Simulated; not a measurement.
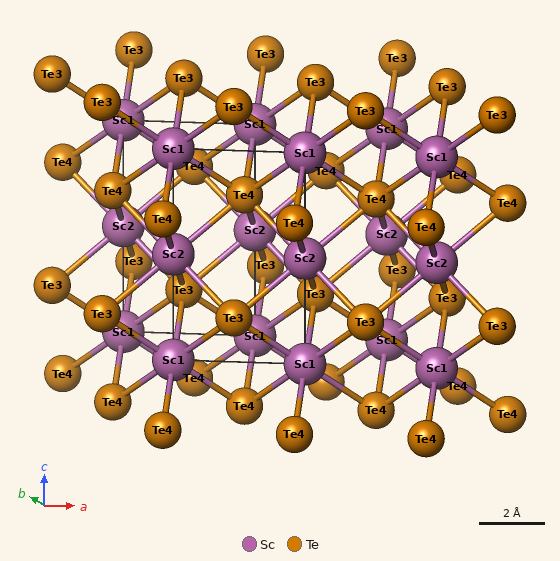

This is a symmetric starting cell of ScTe. Style: ball-and-stick. Shown: the cell of the calculation, repeated 2 × 1 × 1 with one cell outlined, slightly off an axis.

Method: DFT PBE, scalar-relativistic, plane waves, PAW. (plane-wave cutoff 420 eV; k-point mesh 12 × 12 × 6; occupations gaussian; smearing width 0.1 eV; no spin polarisation)

The variant: The cell is strained by +1.0 % along c and −0.5 % across it (volume −0.1 %), the atoms keeping their fractional coordinates. No relaxation follows. The starting cell wasn't computed here and needn't be at equilibrium, so the pressure needn't be due to the change alone.

### What does the calculation give for the changed structure?

The space group stays P6_3/mmc (No. 194). The pressure is 2.9 GPa (not all of it need come from the change, since the unchanged cell can be under pressure at this level too). The principal stresses (compression positive) are 3.6 GPa along c and 2.6 GPa across it. All forces vanish by symmetry.

Cost: the PBE single point behind this (4 atoms in its input) took 11 s (wall time) on one thread (processor not recorded). The program was a development build.
